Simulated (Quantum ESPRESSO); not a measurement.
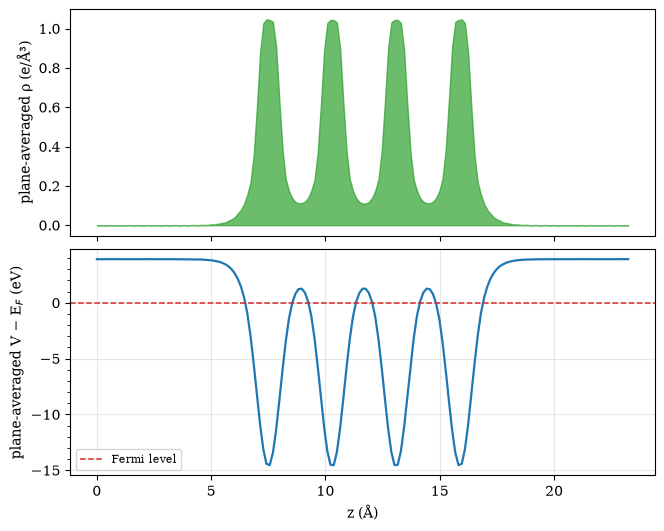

The picture shows: Sn (slab). Plane average of the electrostatic potential (local pseudopotential plus Hartree) felt by an electron and of the valence charge density (pseudo) across the slab.

Method: Kohn-Sham DFT of a periodic cell, PBE, PseudoDojo 0.4.1 SR PBE standard in Quantum ESPRESSO.

The density is the valence pseudo-density of a pseudopotential calculation; it isn't the true density close to the nuclei.

How far above the Fermi level of the calculation is the vacuum level?

Answer. 3.9 eV.

What are the slab's thickness and the vacuum gap?

Answer. The outermost nuclei are 8.4 Å apart, in 4 atomic planes; the rest of the cell's height, 15.0 Å, is vacuum.

Run time: the Quantum ESPRESSO run behind this needed 2.9 min of wall time on 2 MPI ranks of Arm Neoverse V2. The host was shared with other jobs, which can slow a run. The version of Quantum ESPRESSO was 7.5.
